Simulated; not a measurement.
# What a change does: single-point calculation on Ti$_{3}$AlN

System: Ti$_{3}$AlN (Pm-3m, 5 atoms in the cell).
Method of the first run: DFT PBE, scalar-relativistic, plane waves, PAW, no spin polarisation.

The structure derives from a Materials Project entry. Text and figures count atoms from 1; the logs count them from 0 in places.

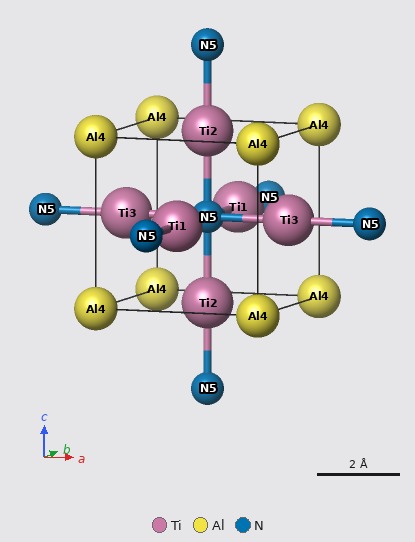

Figure 1. The structure (ball-and-stick view of the cell of the calculation, seen slightly off an axis; bonded neighbours outside the cell are drawn too; atoms are numbered from 1 in the order of the input).

**Input, the first run**
```yaml
crystal:
  lattice:
    - [4.259878897, 0.0, 0.0]
    - [0.0, 4.259878897, 0.0]
    - [0.0, 0.0, 4.259878897]
  atoms:
    - { symbol: Ti, position: [0.5, 0.0, 0.5] }
    - { symbol: Ti, position: [0.5, 0.5, 0.0] }
    - { symbol: Ti, position: [0.0, 0.5, 0.5] }
    - { symbol: Al, position: [0.0, 0.0, 0.0] }
    - { symbol: "N", position: [0.5, 0.5, 0.5] }
basis:
  ecutwfc: 420
kpoints:
  mp_grid: { grid: [10, 10, 10] }
hamiltonian:
  xc: pbe
scf:
  occupations: { method: gaussian, width: 0.1 }
output:
  forces: true
  stress: true
  eigenvalues: true
```

Command:
```bash
dft run input.yaml --threads 1 --pin off --max-ram 2560MiB --backend cpu --events-out ev --progress --plain --runs-dir out
```

Hardware: 1 thread of Intel Xeon @ 2.50GHz (Skylake/Cascade Lake), 64 GiB of memory available, shared host.

**Output, shortened to warnings, some set-up lines, iterations and results (the first run)**
```
Basis set: ecut = 420 eV, 1503 PW (Γ), exchange–correlation on 60×60×60 points (8 copies of the dense FFT grid, shifted against one another)
Symmetry: 48 space group operations
k-points: 56 of 1000
Initial density: superposition of atomic densities (neutral atoms: chi_scale 0, normalization atom), corrected by the library's trained network
[...]
SCF iter   1: F=—  HF=-8424.962003 eV  |F-HF|=—  |Δ(HF+E_count)|=         —  Δρ=4.44e-3  dr2=1.05e-2  ethr=1.77e-3  ⟨swp⟩=4.6  Hψ=6340  notcnv=0
SCF iter   2: F=—  HF=-8424.958622 eV  |F-HF|=—  |Δ(HF+E_count)|=   3.38e-3  Δρ=1.95e-3  dr2=2.32e-3  ethr=2.39e-5  ⟨swp⟩=1.7  Hψ=2081  notcnv=0
SCF iter   3: F=—  HF=-8424.958043 eV  |F-HF|=—  |Δ(HF+E_count)|=   5.79e-4  Δρ=4.16e-4  dr2=1.35e-4  ethr=5.27e-6  ⟨swp⟩=2.8  Hψ=2897  notcnv=0
SCF iter   4: F=—  HF=-8424.958025 eV  |F-HF|=—  |Δ(HF+E_count)|=   1.80e-5  Δρ=1.55e-4  dr2=2.48e-5  ethr=3.06e-7  ⟨swp⟩=2.7  Hψ=2335  notcnv=0
SCF iter   5: F=—  HF=-8424.957749 eV  |F-HF|=—  |Δ(HF+E_count)|=   2.76e-4  Δρ=5.12e-5  dr2=1.73e-6  ethr=5.63e-8  ⟨swp⟩=2.0  Hψ=2087  notcnv=0
SCF iter   6: F=—  HF=-8424.957749 eV  |F-HF|=—  |Δ(HF+E_count)|=   2.92e-7  Δρ=1.64e-5  dr2=1.98e-7  ethr=3.93e-9  ⟨swp⟩=2.0  Hψ=1869  notcnv=0
SCF iter   7: F=-8424.957749 eV  HF=-8424.957749 eV  |F-HF|=4.73e-9  |Δ(HF+E_count)|=   7.69e-9  Δρ=4.17e-6  dr2=1.19e-8  ethr=2.27e-10  ⟨swp⟩=5.0  Hψ=5115  notcnv=0
SCF 1 converged in 7 iterations: F = -8424.957749 eV  dr2 = 1.19e-8
SCF converged after 7 iterations
Free energy (F): -8424.957749 eV
Harris-Foulkes:  -8424.957749 eV  (|F-HF|=4.73e-9)
Internal energy: -8424.934558 eV  (E = F + TS)
E sigma→0 (E₀):  -8424.946153 eV
Entropy (-TS):   -0.023191 eV (-4.638 meV/atom)
Fermi energy:    11.725276 eV
--- Per-component energies (eV) ---
  E_band       = -517.399887
  E_kinetic    = 964.584406
  E_local      = -3330.427432  (includes V_loc(G=0)·N_el)
  E_nonlocal   = 78.772769
  E_hartree    = 1386.531931
  E_xc         = -390.936610
  E_vxc        = -469.573758  (∫ρ·V_xc dr)
  E_paw        = -3736.437150  (= ΣΔE_a)
  E_vpaw       = -533.815534  (= ΣTr[D̂ρ^β])
  E_aug_tail   = 0.000474  (compensation charges beyond the density's cutoff)
  E_ewald      = -3397.022946
  E_smearing   = -0.023191  (= −TS)
  E_closure    = -0.000000  (closes the sum)
  Σ components = -8424.957749   (vs F -8424.957749, Δ=0.00e0)
--- Forces (eV/Å), atoms counted from 1 ---
  atom   1  Ti     0.00000000    -0.00000000     0.00000000
  atom   2  Ti    -0.00000000     0.00000000    -0.00000000
  atom   3  Ti     0.00000000     0.00000000     0.00000000
  atom   4  Al    -0.00000000     0.00000000     0.00000000
  atom   5  N      0.00000000     0.00000000     0.00000000
  max |Σ_I F_I| component: 6.83e-29 eV/Å
--- Stress (GPa, compression-positive) ---
      -12.630467      -0.000000       0.000000
       -0.000000     -12.630467       0.000000
        0.000000       0.000000     -12.630467
  P = ⅓ Tr σ = -12.6305 GPa (-126.305 kbar)
```

The input of the second run differs as follows (lines with − go, lines with + come):
```diff
-  mp_grid: { grid: [10, 10, 10] }
+  mp_grid: { grid: [7, 7, 7] }
+  dispersion: d3bj
+  mixing: { algorithm: msr1, beta: 0.1 }
```

Predict how the results change.

The total energies belong to different models, so their difference says nothing on which is more stable or more accurate. The pressure goes from −12.63 to −17.35 GPa. The SCF takes 8 iterations against 7. The irreducible k-points go from 56 to 20. On the same kind of shared host the second run took about 0.49 times as long.

**Output, shortened to warnings, some set-up lines, iterations and results (the second run)**
```
Basis set: ecut = 420 eV, 1503 PW (Γ), exchange–correlation on 60×60×60 points (8 copies of the dense FFT grid, shifted against one another)
Symmetry: 48 space group operations
k-points: 20 of 343
Initial density: superposition of atomic densities (neutral atoms: chi_scale 0, normalization atom), corrected by the library's trained network
[...]
SCF iter   1: F=—  HF=-8427.146187 eV  |F-HF|=—  |Δ(HF+E_count)|=         —  Δρ=4.45e-3  dr2=1.05e-2  ethr=1.77e-3  ⟨swp⟩=4.6  Hψ=2280  notcnv=0
SCF iter   2: F=—  HF=-8427.145108 eV  |F-HF|=—  |Δ(HF+E_count)|=   1.08e-3  Δρ=3.95e-3  dr2=8.19e-3  ethr=2.38e-5  ⟨swp⟩=1.1  Hψ=702  notcnv=0
SCF iter   3: F=—  HF=-8427.142357 eV  |F-HF|=—  |Δ(HF+E_count)|=   2.75e-3  Δρ=7.88e-4  dr2=4.09e-4  ethr=1.86e-5  ⟨swp⟩=2.0  Hψ=951  notcnv=0
SCF iter   4: F=—  HF=-8427.142311 eV  |F-HF|=—  |Δ(HF+E_count)|=   4.56e-5  Δρ=4.39e-4  dr2=1.07e-4  ethr=9.30e-7  ⟨swp⟩=2.0  Hψ=643  notcnv=0
SCF iter   5: F=—  HF=-8427.142304 eV  |F-HF|=—  |Δ(HF+E_count)|=   6.72e-6  Δρ=1.79e-4  dr2=1.93e-5  ethr=2.43e-7  ⟨swp⟩=2.0  Hψ=703  notcnv=0
SCF iter   6: F=—  HF=-8427.142026 eV  |F-HF|=—  |Δ(HF+E_count)|=   2.78e-4  Δρ=5.46e-5  dr2=2.39e-6  ethr=4.39e-8  ⟨swp⟩=2.0  Hψ=744  notcnv=0
SCF iter   7: F=—  HF=-8427.142026 eV  |F-HF|=—  |Δ(HF+E_count)|=   5.51e-7  Δρ=1.31e-5  dr2=1.44e-7  ethr=5.44e-9  ⟨swp⟩=2.0  Hψ=694  notcnv=0
SCF iter   8: F=-8427.142026 eV  HF=-8427.142026 eV  |F-HF|=2.44e-9  |Δ(HF+E_count)|=   3.35e-8  Δρ=2.73e-6  dr2=5.26e-9  ethr=2.27e-10  ⟨swp⟩=5.2  Hψ=1853  notcnv=0
SCF 1 converged in 8 iterations: F = -8427.142026 eV  dr2 = 5.26e-9
SCF converged after 8 iterations
Free energy (F): -8427.142026 eV
Harris-Foulkes:  -8427.142026 eV  (|F-HF|=2.44e-9)
Internal energy: -8427.118329 eV  (E = F + TS)
E sigma→0 (E₀):  -8427.130178 eV
Entropy (-TS):   -0.023696 eV (-4.739 meV/atom)
Fermi energy:    11.719551 eV
--- Per-component energies (eV) ---
  E_band       = -517.364428
  E_kinetic    = 964.598597
  E_local      = -3330.486619  (includes V_loc(G=0)·N_el)
  E_nonlocal   = 78.785819
  E_hartree    = 1386.572439
  E_xc         = -390.937483
  E_vxc        = -469.574908  (∫ρ·V_xc dr)
  E_paw        = -3736.444950  (= ΣΔE_a)
  E_vpaw       = -533.829489  (= ΣTr[D̂ρ^β])
  E_aug_tail   = 0.000474  (compensation charges beyond the density's cutoff)
  E_ewald      = -3397.022946
  E_disp       = -2.183660  (pairwise vdW)
  E_smearing   = -0.023696  (= −TS)
  E_closure    = 0.000000  (closes the sum)
  Σ components = -8427.142026   (vs F -8427.142026, Δ=0.00e0)
--- Forces (eV/Å), atoms counted from 1 ---
  atom   1  Ti     0.00000000    -0.00000000     0.00000000
  atom   2  Ti     0.00000000    -0.00000000     0.00000000
  atom   3  Ti     0.00000000     0.00000000    -0.00000000
  atom   4  Al    -0.00000000     0.00000000     0.00000000
  atom   5  N      0.00000000    -0.00000000     0.00000000
  max |Σ_I F_I| component: 1.13e-28 eV/Å
--- Stress (GPa, compression-positive) ---
      -17.349820       0.000000       0.000000
       -0.000000     -17.349820       0.000000
        0.000000      -0.000000     -17.349820
  P = ⅓ Tr σ = -17.3498 GPa (-173.498 kbar)
```

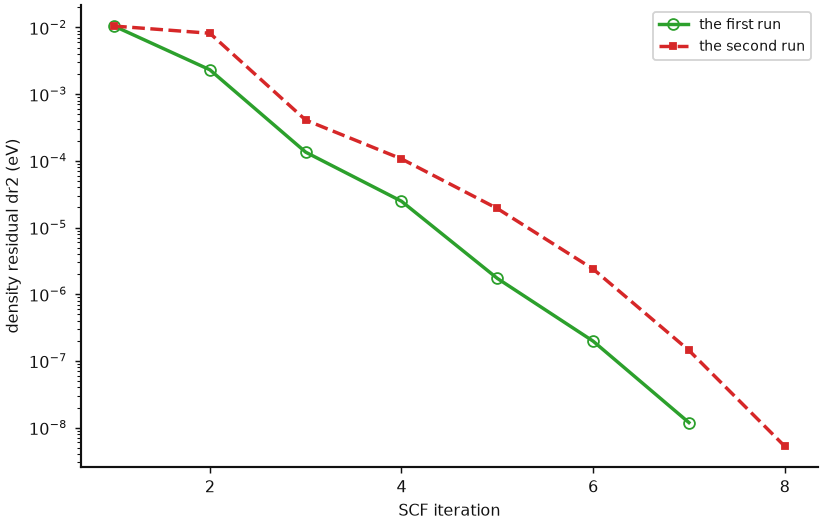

Figure 2. Convergence of the two runs: density residual dr2 against the SCF iteration. The first run takes 7 iterations in all, and the second run takes 8.

**The two runs side by side**

| quantity | the first run | the second run |
| --- | --- | --- |
| outcome | converged | converged |
| free energy per atom (eV) | −1684.9915 | −1685.4284 |
| energy per atom, smearing taken to zero (eV) | −1684.9892 | −1685.4260 |
| gap on the mesh (eV) | 0.00 | 0.00 |
| pressure (GPa) | −12.63 | −17.35 |
| largest force (eV/Å) | 0.000 | 0.000 |
| SCF iterations | 7 | 8 |
| irreducible k-points | 56 | 20 |
| plane waves at Γ | 1503 | 1503 |
| wall time (shared host) | 7.5 s | 3.7 s |

For the first run: The cell is under a tension of 12.6 GPa at this level, so it is not at its volume of zero pressure. For the second run: These settings are looser than, or depart from, a standard set-up, so the numbers are not reference values for this system.
